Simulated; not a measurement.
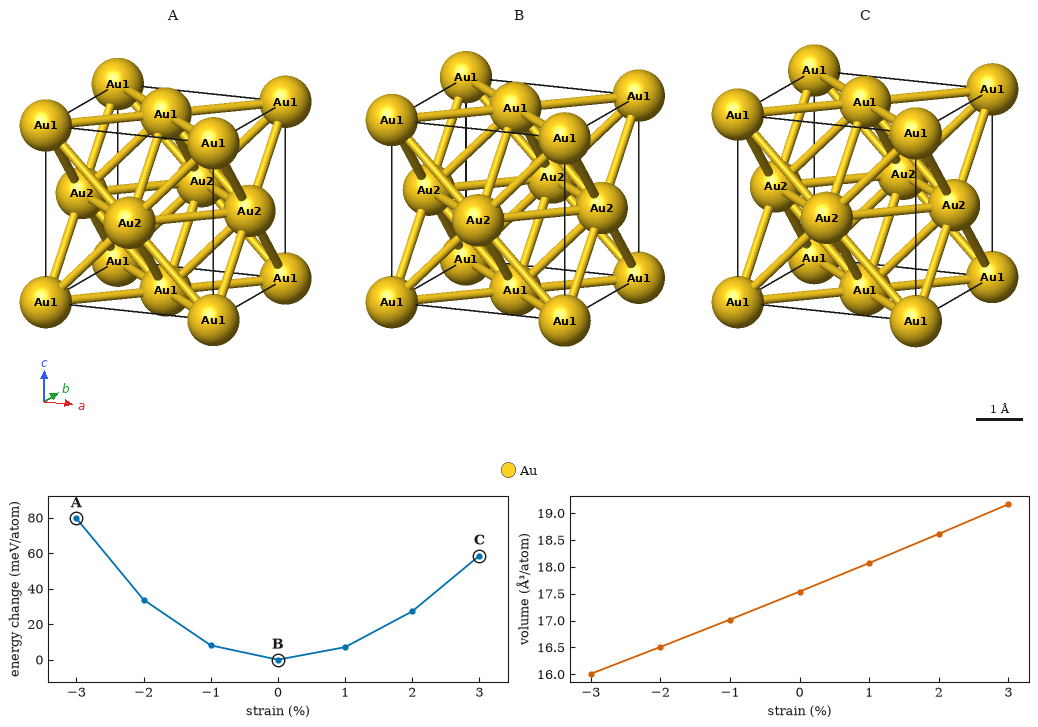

Members of a series of calculations on crystalline Au (set up in Fm-3m), marked on the first curve. The picture is a ball-and-stick view of the conventional cell (2 times the calculation's cell), seen slightly off an axis. Lengths and directions refer to the drawn axes.

Method: DFT r2SCAN, scalar-relativistic, plane waves, PAW. Set-up: plane-wave cutoff 500 eV; k-point mesh 18 × 18 × 12; occupations gaussian; smearing width 0.1 eV; no spin polarisation.

**Describe the series.**

Equal strain along all axes, cell held, atoms relaxed. A (strain −3.0 %): energy change 79.7 meV/atom, volume 16.01 Å³ per atom. B (strain 0.0 %): energy change 0.0 meV/atom, volume 17.54 Å³ per atom. C (strain 3.0 %): energy change 58.6 meV/atom, volume 19.17 Å³ per atom. The rest compares A with C. Cell: a = b = c 4.001 → 4.248 Å (+6.2 %). Volume +19.7 %. Among the bonded contacts that change: Au–Au 2.829 → 3.004 Å.

Run times: 7 of the runs behind this (r2SCAN single point; inputs of 2 atoms) took 29 to 59 s of wall time each (median 30 s), on one thread of Arm Neoverse V2 or Intel Xeon at 2.5 GHz (Skylake/Cascade Lake). The hosts were shared, and the program was a development build.
